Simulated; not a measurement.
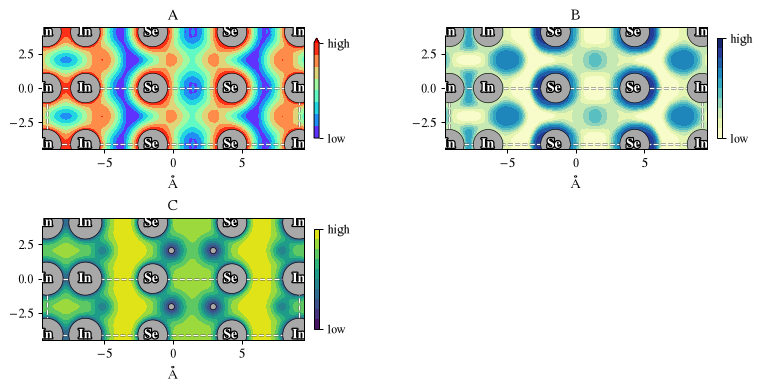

InSe: 3 fields on the (11̄0) plane of the conventional cell, with unlabelled colour scales. Grey discs cover the atomic cores.

Space group P-6m2; not relaxed (largest force 0.6 eV/Å).

Level of theory: DFT PBE, scalar-relativistic, plane waves, PAW.

The panels show electron localisation function, electrostatic potential energy of an electron and valence pseudo-density in some order. Assign them.

Panel A: valence pseudo-density. Panel B: electron localisation function. Panel C: electrostatic potential energy of an electron (low next to the atoms, rising into the space between them). From the grid: In–In (2.83 Å): the density is about 0.32 e/Å³ at the midpoint; the ELF reaches about 0.55 near the midpoint.

Timing: the PBE single point behind this (8 atoms in its input) took 61 s of wall time on 2 threads of Intel Xeon at 2.5 GHz (Skylake/Cascade Lake), with a peak memory of 0.85 GiB. The host was shared, and the program was a development build.
